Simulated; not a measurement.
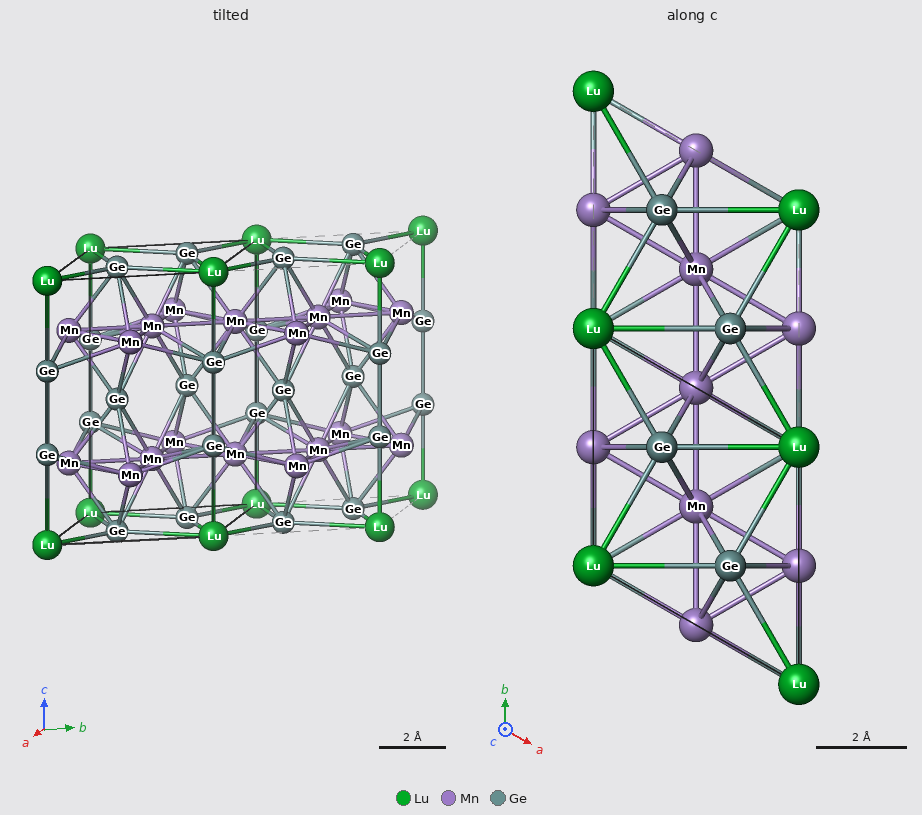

Structure drawing (ball-and-stick), viewed slightly off an axis and along the c axis. Shown are 1×2×1 repeats of the conventional unit cell, one of them outlined in solid lines.

The structure is one of LuMn₆Ge₆. The lattice is primitive hexagonal and the space group P6/mmm (No. 191). The cell has 13 atoms, namely 1 Lu, 6 Mn, 6 Ge. The coordination shell of Lu holds eight Ge at about 2.8 to 3.0 Å. The Mn atoms are each bonded to six Ge and four Mn (about 2.6 to 2.7 Å to Ge, 2.6 Å to Mn). Ge takes three kinds of site: 2d with six Mn at about 2.6 Å; 2c with six Mn and three Lu (about 2.6 Å to Mn, 3.0 Å to Lu); 2e with six Mn, one Lu and one Ge (about 2.7 Å to Mn, 2.8 Å to Lu, 2.6 Å to Ge). The bonds build a three-dimensional framework.

Shown is a structure as deposited in the Crystallography Open Database, scaled to 104.4 % of the listed volume, as it stood before any relaxation. A calculation with the program used it as input.

At this level of theory the cell isn't at rest (stretched, at -18 GPa), so its distances can differ from those at equilibrium, the more so the softer the solid.

Timing: the run behind this (13 atoms in its input) needed 4.6 min of wall time on one thread (processor not recorded). The program was a development build.
